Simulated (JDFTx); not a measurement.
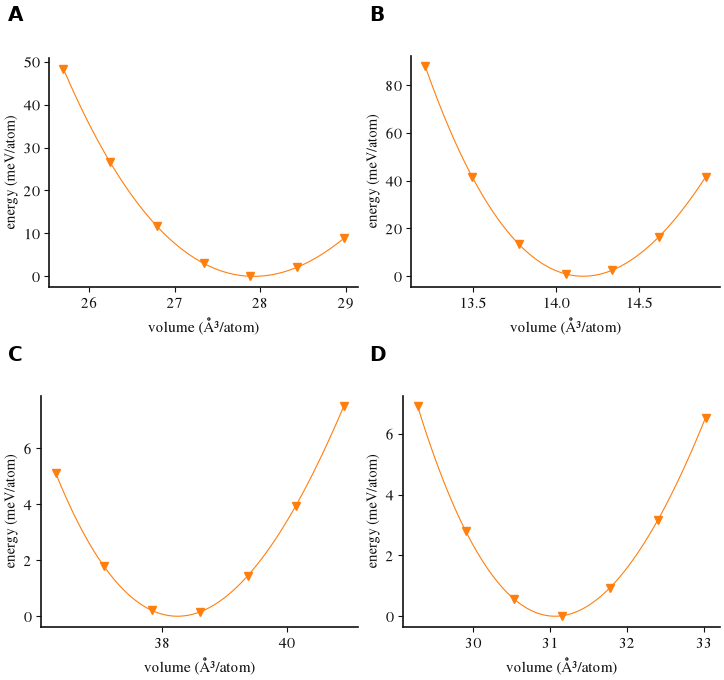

Each panel shows the energy against volume for one of these solids: CsAu, Pm-3m (No. 221); Ir, Fm-3m (No. 225); KCl, Fm-3m (No. 225); LaP, Fm-3m (No. 225).

Calculation (JDFTx 1.7.0 (patched build)): plane-wave DFT, no spin polarisation; energies at scaled volumes of the given cell, shape and fractions fixed, counted from the fit's minimum, third-order Birch-Murnaghan fit. Level: r2SCAN.

Match the panels to the solids.

A is LaP (energy from 0.01 meV/atom to 48.38 meV/atom, V0 27.93 Å³/atom, B0 76 GPa); B is Ir (energy from 0.95 meV/atom to 87.83 meV/atom, V0 14.16 Å³/atom, B0 385 GPa); C is CsAu (energy from 0.15 meV/atom to 7.50 meV/atom, V0 38.24 Å³/atom, B0 14.7 GPa); D is KCl (energy from 0.01 meV/atom to 6.90 meV/atom, V0 31.07 Å³/atom, B0 19.2 GPa).

For CsAu, limits of the calculation: coarse k mesh; metagga forces on grid; spin-orbit coupling left out, heavy elements.

For Ir, limits of the calculation: metagga forces on grid.

For KCl, limits of the calculation: metagga forces on grid.

For LaP, limits of the calculation: metagga forces on grid.
